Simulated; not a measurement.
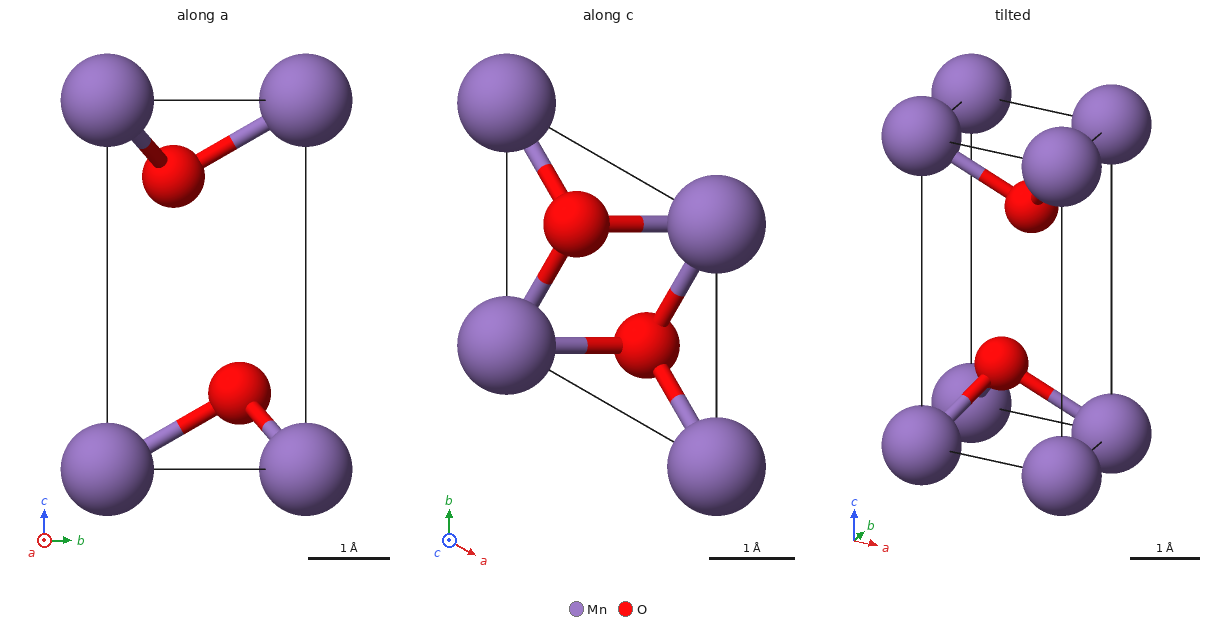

The image is a ball-and-stick drawing of a crystal, viewed along the a axis, along the c axis and slightly off an axis. Thin lines show the conventional unit cell, with boundary atoms drawn in all their periodic places.

Cell parameters: a = 2.86 Å, b = 2.86 Å, c = 4.60 Å, α = 90.00°, β = 90.00°, γ = 120.00°.

What ratio of elements does the structure have?

MnO2. The cell holds 1 Mn, 2 O, counting shared atoms by their share.

Name the space group.

P-3m1 (No. 164), with Mn on 1a and O on 2d.

Give the prototype.

Cadmium iodide (CdI₂, 1T) type.

Which atoms are bonded to O?

Each O has three Mn in a trigonal pyramidal arrangement at about 1.9 Å.

Is the bonded network molecular, chain-like, layered or three-dimensional?

The contacts within bonding distance build MnO2 layers parallel to (001).

The cell started as a structure listed in the Materials Project. Earlier steps of the study may have refined or changed the cell and positions. It was run through an electronic-structure code as a DFT input.

At this level of theory the cell isn't at rest (stretched, at -9 GPa), so its distances can differ from those at equilibrium, the more so the softer the solid.

Time and hardware: the run behind this (3 atoms in its input) took 4 s (wall time) on 2 threads of Arm Neoverse V2, with a peak memory of 0.34 GiB. The command was `dft run input.yaml --threads 2 --pin off --max-ram 6144MiB --backend cpu --events-out ev --progress --plain --runs-dir out`. The host was shared, so the time is rough. The program was a development build.
